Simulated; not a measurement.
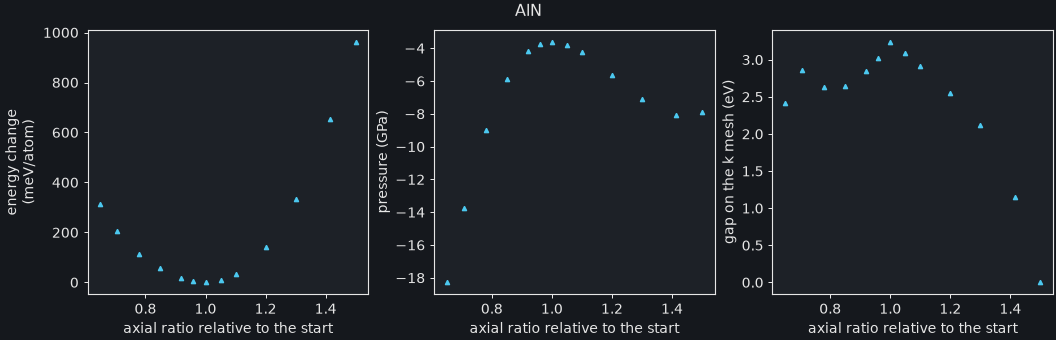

Computed with an electronic-structure code: deformation of a crystal at fixed volume, lengths along the axis scaled against those across it, fractional coordinates fixed, by plane-wave density functional theory with PAW datasets, free energies less that of the undisturbed cell, pressure positive in compression; scalar-relativistic. Level: LDA, no spin polarisation.

```csv
setting,value
wave cutoff,420 eV
k mesh,10×10×10
occupations,Gaussian
smearing width,0.05 eV
k shift,"(0, 0, 0) (mesh steps)"
start,as given
path,tetragonal
axis direction,"(0, 0, 1) (Cartesian unit vector)"
```

Structure:
```xyz
2
Lattice="0.0000 2.1840 2.1840 2.1840 0.0000 2.1840 2.1840 2.1840 0.0000" Properties=species:S:1:pos:R:3 pbc="T T T"
Al    0.0000    0.0000    0.0000
N     3.2760    3.2760    3.2760
```

Energy change, pressure and gap on the k mesh against relative axial ratio for AlN, space group F-43m (No. 216).

The energy change is 313 meV/atom at relative axial ratio 0.650 and 964 meV/atom at 1.500; the lowest computed point is at relative axial ratio 1.000 (0 meV/atom), in a single well. The pressure goes from −18.3 GPa at relative axial ratio 0.650 to −7.9 GPa at 1.500, not monotonically, with a high of −3.6 GPa at 1.000. The gap on the k mesh is zero at relative axial ratio 1.500 and open elsewhere, at most 3.244 eV at 1.000.

Keep in mind: gap closes along the scan on a mesh chosen for the insulator; reference crystal is not relaxed.

Timing: 13 of the runs behind this (LDA single point; inputs of 2 atoms) took 1.3 to 2.3 s of wall time each (median 1.6 s), on one thread of Arm Neoverse V2. Launch command: `dft run input.yaml --threads 1 --pin off --max-ram 2560MiB --backend cpu --events-out ev --progress --plain --runs-dir out`. The hosts were shared, and the program was a development build.
